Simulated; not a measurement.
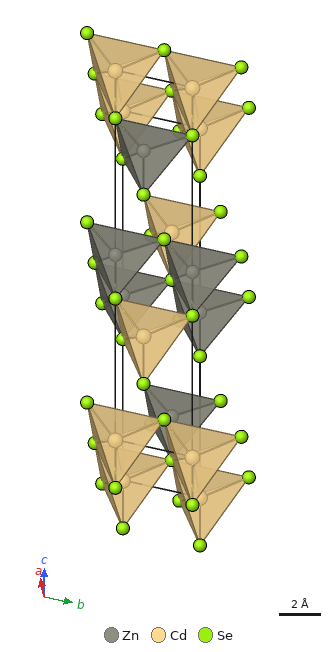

This is solid ZnCdSe2 (built on the database structure type) at its r2SCAN-relaxed geometry. A polyhedral model of the conventional cell (3 times the calculation's cell), seen from a free direction. Lengths and directions refer to the drawn axes.

Theory: DFT, r2SCAN, plane waves, PAW. Settings: plane-wave cutoff 500 eV; k-point mesh 8 × 8 × 8; occupations fixed; no spin polarisation.

Now this is done to it. All lengths are scaled by −4.7 % (volume −13.5 %). The atoms were relaxed with r2SCAN under that strain, and this is a single point on that geometry.

Question: Predict the response.

Answer: Near-neighbour distances before and after: Se–Zn 2.513 → 2.380 Å, Cd–Se 2.644 → 2.513 Å, Cd–Se 2.614 → 2.509 Å, Se–Zn 2.445 → 2.340 Å. The space group stays R3m (No. 160). Energy change: +107 meV per atom. The pressure goes from 0.0 to 11.3 GPa. The principal stresses (compression positive) are 11.9 GPa along c and 11.0 GPa across it. The forces stay under 0.01 eV/Å.

Drawn alike, the variant:

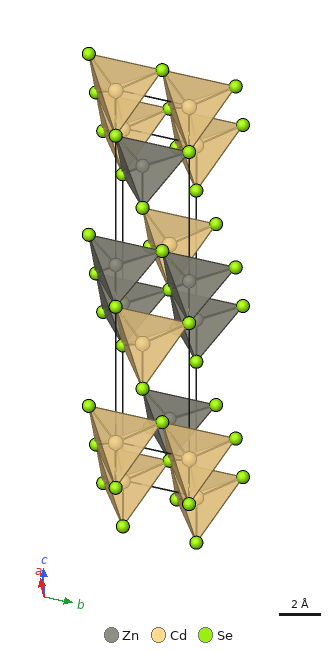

Of two timed runs behind this (r2SCAN single point; inputs of 4 atoms), the shorter took 15 s of wall time and the longer 19 s, on 4 threads of Arm Neoverse V1. Launch command: `dft run input.yaml --threads 4 --pin off --max-ram 4608MiB --backend cpu --events-out ev --progress --plain --runs-dir out`. The hosts were shared, and the program was a development build.
